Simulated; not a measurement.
Geometry optimisation.

Program: an electronic-structure code.

```
crystal:
  lattice:
    - [2.0988332914, 1.2117619658, 3.7381590916]
    - [-2.0988332914, 1.2117619658, 3.7381590916]
    - [0.0, -2.4235239315, 3.7381590916]
  atoms:
    - { symbol: Sb, position: [0.2303455268, 0.2303455268, 0.2303455268] }
    - { symbol: Sb, position: [0.7696544732, 0.7696544732, 0.7696544732] }
basis:
  ecutwfc: 420
kpoints:
  mp_grid: { grid: [6, 6, 6] }
hamiltonian:
  xc: pbe
  dispersion: d3bj
scf:
  occupations: { method: gaussian, width: 0.1 }
output:
  forces: true
  stress: true
  eigenvalues: true
relax:
  adjacent_minimum: "off"
  f_tol: 0.05
  max_steps: 60
  cell: { stress_tol: 0.5 }
```

Run as:
```bash
dft run input.yaml --threads 1 --pin off --max-ram 2560MiB --backend cpu --events-out ev --progress --plain --runs-dir out
```

Question: How does the optimisation go?

Answer: The optimisation met its thresholds at geometry 4, counting the start as the first. The energy fell by about 46 meV/atom from the first step to the last. Step 2 went uphill and was rejected by the line search. The largest force component goes from about 0.88 eV/Å at the start to 0.016 eV/Å at the end. The volume grows from 28.5 to 30.1 Å³ per atom (+5 %), overshooting to 32.0 at step 2, as the pressure goes from 5.3 GPa to about 0 GPa.

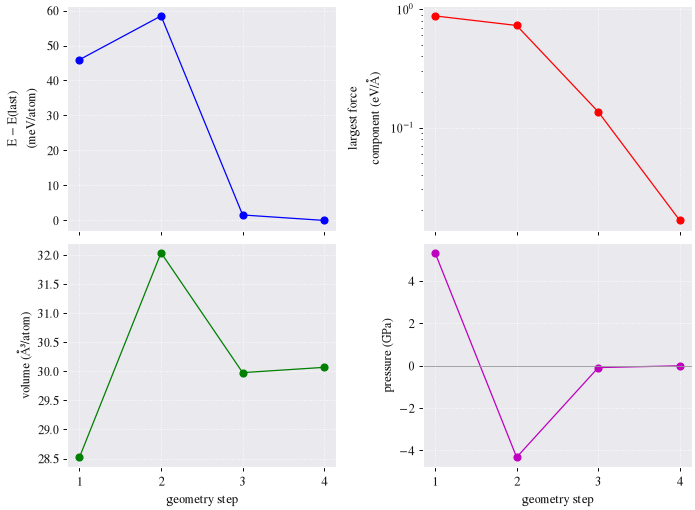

History of the run, step by step. Atoms and cell relax. A closing SCF on a freshly chosen basis isn't drawn.

Time and hardware: the PBE+D3(BJ) cell relaxation behind this (2 atoms in its input) took 12 s of wall time on one thread of AMD EPYC 7R43 (Zen 3), with a peak memory of 0.4 GiB. The host was shared with other jobs. The program was a development build.
